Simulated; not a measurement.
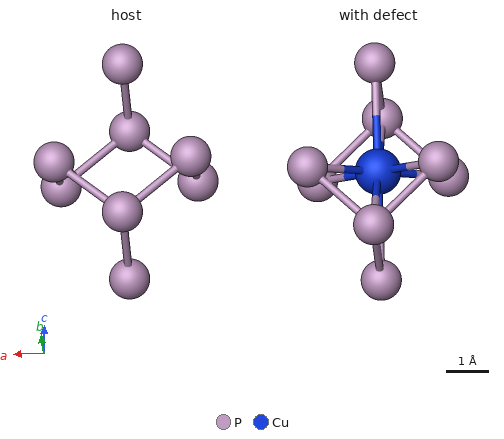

Left: perfect P. Right: the same region with one point defect, after relaxing the atoms in a supercell of 24 sites. A ball-and-stick model of the atoms within 3.8 Å of one point, seen from a free direction.

All numbers below come from an electronic-structure code, DFT PBE+D3(BJ), scalar-relativistic, plane waves, PAW. Settings: plane-wave cutoff 420 eV; k-point mesh 4 × 4 × 4; occupations gaussian; smearing width 0.1 eV; mesh shifted by (0.5, 0.5, 0.5); no spin polarisation. The cell is small and the k-mesh coarse, so the numbers are rough. The axes drawn are those of the host's conventional cell.

Which defect is it?

An extra copper atom is put between the host's atoms (an interstitial).

The charge state of the cell is 0.

What does the relaxation do around it?

The Cu atom starts with 6 P at 2.01 to 2.09 Å around its place and ends with 8 P at 2.29 to 2.67 Å. Of the host's atoms, a phosphorus atom moves furthest from its site, by 0.57 Å. Relaxing the atoms from the host's sites lowers the energy by 3.81 eV. At a tolerance of 0.02 Å the relaxed supercell has space group C2/m.

Wall-clock times, where recorded: PBE+D3(BJ) single point (24 atoms), 4.7 s; PBE+D3(BJ) relaxation (25 atoms), 1.7 min. They ran on 4 threads of AMD EPYC 9R45 (Zen 5). This isn't a like-for-like benchmark. The machines were shared, and the program was a development build.
